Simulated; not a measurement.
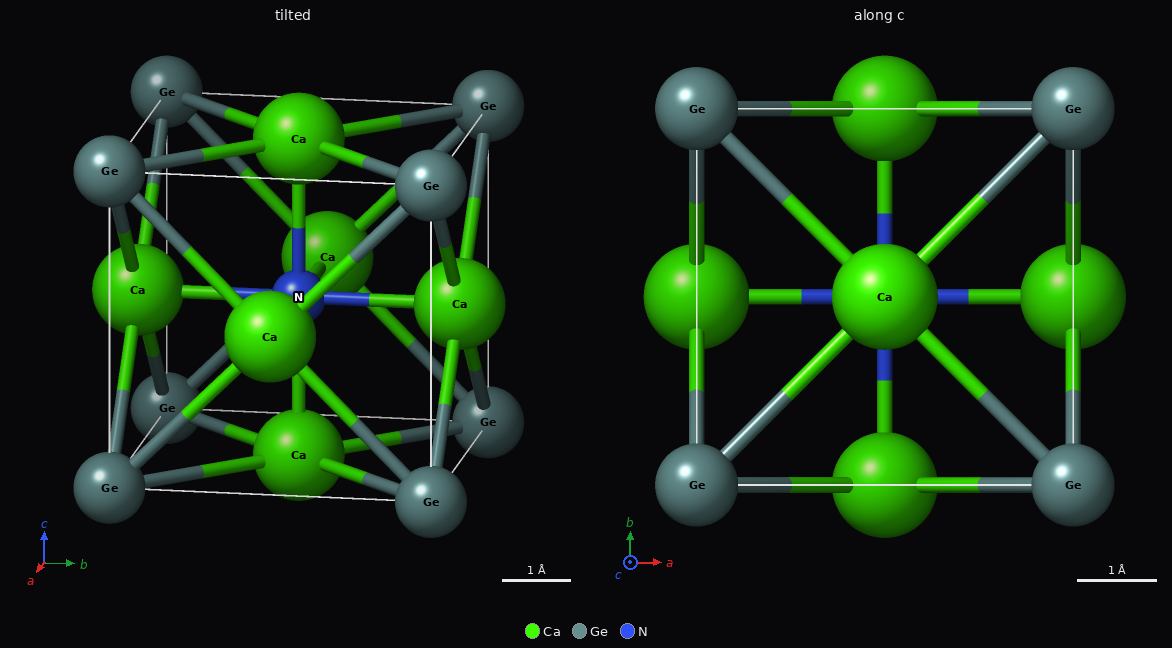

Ball-and-stick representation of a periodic structure, projected slightly off an axis and along the c axis. The edges of the conventional unit cell are marked.

Ca3GeN, cubic antiperovskite, space group Pm-3m (No. 221), a = 4.817 Å, b = 4.817 Å, c = 4.817 Å, α = 90.00°, β = 90.00°, γ = 90.00°. The starting point was a structure as deposited in the Crystallography Open Database. Earlier steps of the study may have refined or changed the cell and positions. It went into a calculation with the program.

This one geometry was computed with an electronic-structure code (DFT, plane waves, PAW) at four levels of theory: LDA, r2SCAN, PBE with spin-orbit coupling and PBE.

**Which level gives the highest pressure at this volume, and what does that say about its equilibrium volume?**

Highest: PBE with spin-orbit coupling (0.0 GPa) and PBE (0.0 GPa), which points to the largest equilibrium volume. Lowest, with the smallest volume: LDA (-4.4 GPa). Levels within 0.5 GPa of each other can't be told apart.

**How does the band gap change with the level of theory?**

All levels give a metal.

**Collect the results in a table.**

| level | cutoff (eV) | k-mesh of the run's cell | gap (eV) | pressure (GPa) |
| --- | --- | --- | --- | --- |
| LDA | 420 | 8×8×8 | metal | -4.4 |
| r2SCAN | 500 | 8×8×8 | metal | -0.9 |
| PBE with spin-orbit coupling | 420 | 8×8×8 | metal | 0.0 |
| PBE | 420 | 8×8×8 | metal | 0.0 |

Gaps are taken on the k-mesh or band path of each run.

Wall-clock times with 5 atoms in the input: PBE single point, 45 s; LDA single point, 50 s; r2SCAN single point, 78 s; PBE single point with spin-orbit coupling, 2.2 min. They ran on one thread (processor not recorded). Launch command of the longest: `dft run input.yaml --threads 1 --pin off --max-ram 2560MiB --backend cpu --events-out ev --progress --plain --runs-dir out`. This isn't a like-for-like benchmark. The program was a development build.
